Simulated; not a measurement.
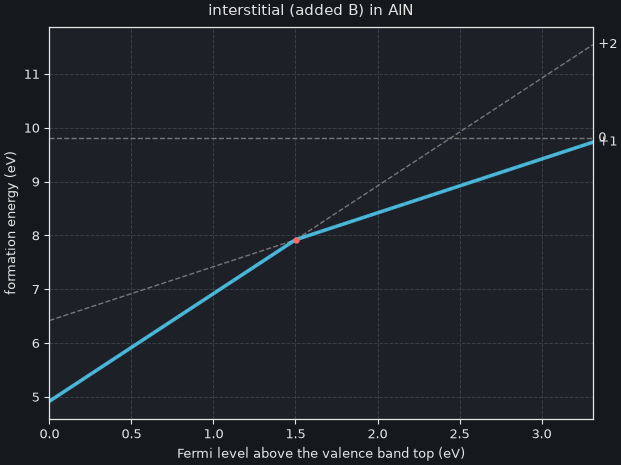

Figure. Formation energy of each charge state against the Fermi level for interstitial (added B) in AlN. The thick line follows the lowest charge state; the axis spans the host's computed gap.

The stable charge changes at 1.50 eV (+2/+1) above the valence band top. Of the charges run, the lowest is +2 at the valence band top, +1 at mid-gap and +1 at the conduction band bottom, 3.31 eV higher. With the Fermi level at mid-gap the formation energy is 8.1 eV against the elements' standard states.

Computed with an electronic-structure code: charge states of a point defect in a periodic supercell, each relaxed, energies over the elements' standard states with the Fermi level at the host's valence band top, point-charge and potential alignment terms added, no band filling term, levels over that top; plane waves with PAW datasets; energies extrapolated to zero smearing. Level: PBE, allowed.

host atoms in supercell 32; wave cutoff 420 eV; k mesh 4×4×4; occupations Gaussian; smearing width 0.01 eV; k shift (0.5, 0.5, 0.5) (mesh steps); start displacement 0 Å; defect kind interstitial; added element B; defect place (0.25, 0.25, 0.25) (fraction of the host cell vector); host gap 3.312 eV; static dielectric xx yy zz (8.66, 8.66, 8.66).

Cell as given: a = 3.114 Å, b = 3.114 Å, c = 3.114 Å, α = 60.00°, β = 60.00°, γ = 60.00°; 2 atoms.

Limits of the calculation: a crossing between the sampled k points may be missed; charged cell in a neutralising background; coarse k mesh; fractional moment from partly filled bands; narrow smearing for a metal; potential alignment in doubt; small supercell; symmetry that the supercell leaves at the site kept.

Wall-clock times: PBE single point (32 atoms), 6 s; PBE relaxation (3 runs, 33 atoms), 26 to 79 s each. They ran on 4 threads of Arm Neoverse V2. Launch command: `dft run input.yaml --threads 4 --pin off --max-ram 8192MiB --backend cpu --events-out ev --progress --plain --runs-dir out`. The times give a sense of scale, and aren't a controlled comparison. The machines were shared, and the program was a development build.
